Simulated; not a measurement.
**Ca: density, localisation and related maps**

Input

```
crystal:
  lattice:
    - [-2.1637610024, -2.1637610024, -2.1530447487]
    - [-2.1637610024, -2.1637610024, 2.1530447487]
    - [-9.736924511, 7.5731635086, 0.0]
  atoms:
    - { symbol: Ca, position: [0.96875, -0.03125, 0.125] }
    - { symbol: Ca, position: [0.28125, 0.28125, 0.875] }
    - { symbol: Ca, position: [-0.15625, -0.15625, 0.625] }
    - { symbol: Ca, position: [0.40625, 0.40625, 0.375] }
basis:
  ecutwfc: 420
kpoints:
  mp_grid: { grid: [17, 17, 5] }
hamiltonian:
  xc: pbesol
scf:
  occupations: { method: gaussian, width: 0.15 }
output:
  forces: true
  stress: true
  eigenvalues: true
  write_density: true
  write_potential: true
  elf: true
  volumetric_format: npy
```

Command:

```sh
dft run input.yaml --threads 2 --pin off --max-ram 5120MiB --backend cpu --events-out ev --progress --plain --runs-dir out
```

Below, planes, directions and counts refer to the conventional cell (a = 6.12 Å, b = 4.31 Å, c = 12.34 Å, α = 90.00°, β = 97.13°, γ = 90.00°).

Space group C2/m; a cell that goes back to a database of computed crystals (as listed there, or changed since), not necessarily the ambient phase; not relaxed (largest force 0.3 eV/Å).

Computed with DFT PBEsol, scalar-relativistic, plane waves, PAW.

Core electrons are frozen (PAW), and the valence fields are smoothed inside the atomic spheres.

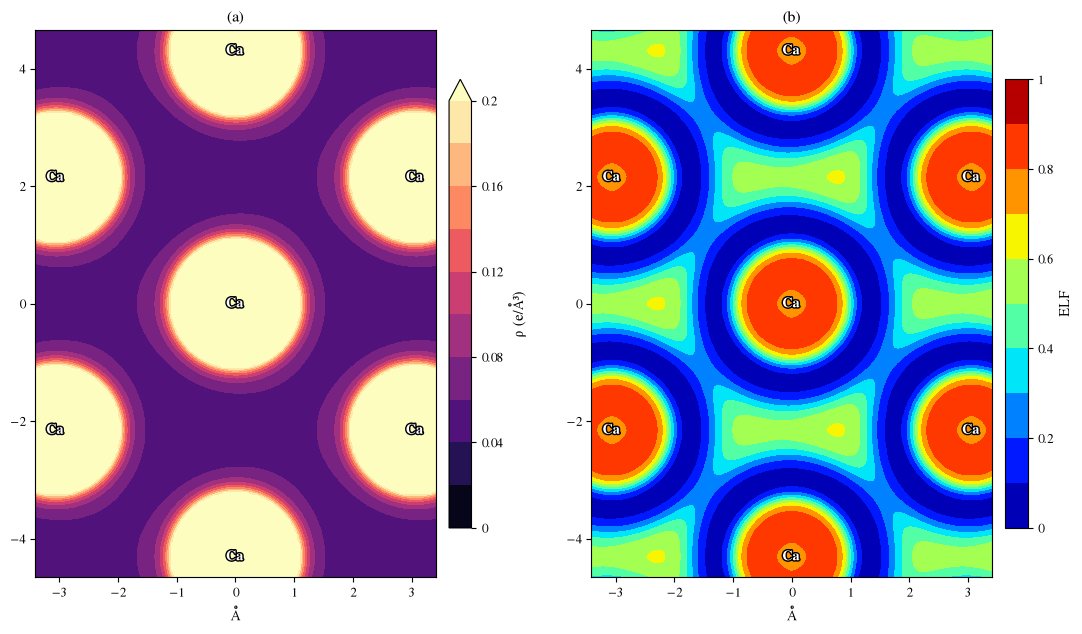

Figure 1. (a) valence pseudo-density; (b) electron localisation function on the (001) plane of the conventional cell.

> What does the map show?

The plane passes through Ca nuclei.
Ca–Ca (3.74 Å): ρ is about 0.05 e/Å³ halfway; the ELF is about 0.25 at the midpoint; no shared electron pair shows on this line.
Between the atoms the lowest density in this plane is 0.05 e/Å³.
The features right at Ca lie inside the PAW spheres, where the map follows smoothed inner orbitals and isn't to be read closely.

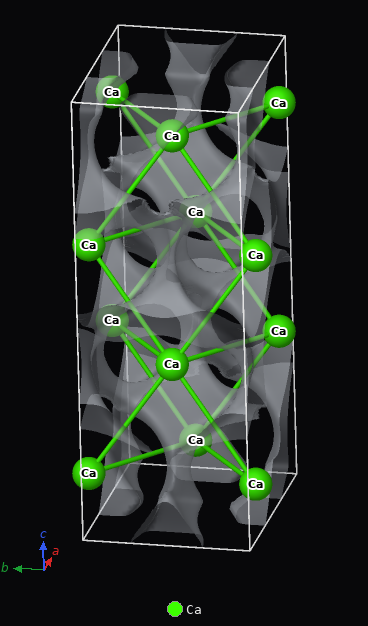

Figure 2. Isosurface of the ELF at 0.55 (grey), seen at an oblique angle. Only the valence region is drawn (cores and ρ < 0.01 e/Å³ removed). Sticks mark near contacts.

> Describe the localisation domains.

The ELF exceeds this value in one network that runs through the whole crystal, counted in one cell of 8 atoms. Regions shared between cells count once. There are no localised bonds or lone pairs at this value.


Ca–Ca (3.42 Å): the ELF is about 0.15 at the midpoint; no localised pair shows between them.

> Does the calculation make it a metal, or give it a gap?

It is gapless in this calculation (a metal or semimetal).

Timing: a run of the PBEsol single point behind this (4 atoms in its input) took 33 s (wall time) on 2 threads of Intel Xeon at 2.8 GHz (Skylake/Cascade Lake), with a peak memory of 1.2 GiB. The host was shared, and the program was a development build.
